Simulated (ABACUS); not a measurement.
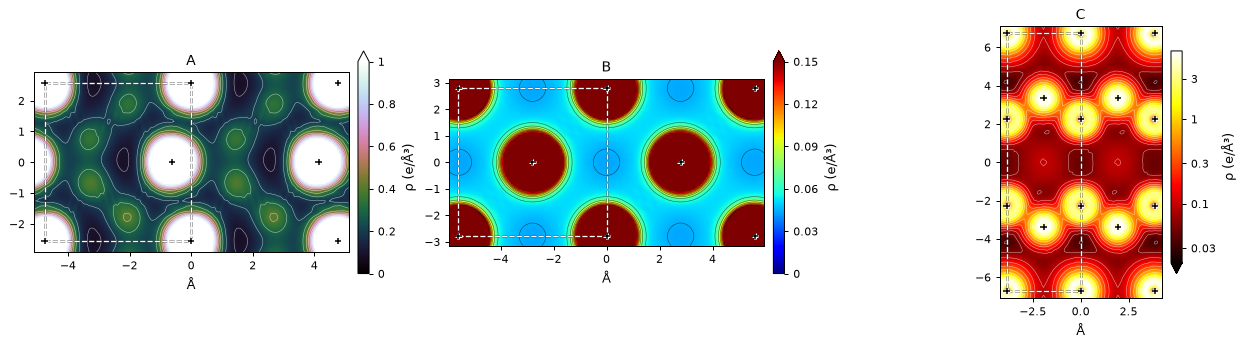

The valence electron density of 3 systems, each on a plane through atoms (crosses mark nuclei in the plane).

Theory: Kohn-Sham DFT of a periodic cell, PBE, PseudoDojo NC SR 0.4.1 PBE standard (ABACUS 3.10.1).

System 1: Y2BiO2, the (100) plane of the conventional cell. Space group I4/mmm; a structure from a database of computed crystals, not necessarily the ambient phase.

System 2: Al2O3, the (101) plane of the conventional cell. Space group P1; changed on purpose from its base cell (atoms moved at random by about 0.05 A); not relaxed (largest force 1.3 eV/Å); computed pressure about 7 GPa in this cell.

System 3: Ca, the (100) plane of the conventional cell. Space group Fm-3m.

```
CELL_PARAMETERS angstrom
5.58840 0.00000 0.00000
0.00000 5.58840 0.00000
0.00000 0.00000 5.58840
ATOMIC_POSITIONS crystal
Ca 0.00000 0.00000 0.00000
Ca 0.50000 0.50000 0.00000
Ca 0.50000 0.00000 0.50000
Ca 0.00000 0.50000 0.50000
```

Which map belongs to which system?

Answer. Panel A is system 2, Al2O3: the plane holds O. Panel B is system 3, Ca: the plane holds Ca. Ca–Ca (3.95 Å): ρ is about 0.05 e/Å³ halfway. Panel C is system 1, Y2BiO2: the plane holds Bi, Y and O. Y–O (2.23 Å): ρ at the midpoint is about 0.49 e/Å³.

Time and hardware: 3 timed runs behind this (PBE single point) needed 4.2 s to 7.4 min of wall time each, on 4 MPI ranks of AMD EPYC 7B13 (Zen 3) or Intel Xeon Platinum 8488C (Sapphire Rapids). Launch command: `OMP_NUM_THREADS=1 mpirun -np 4 abacus > log`. The hosts were shared, so the times are rough.
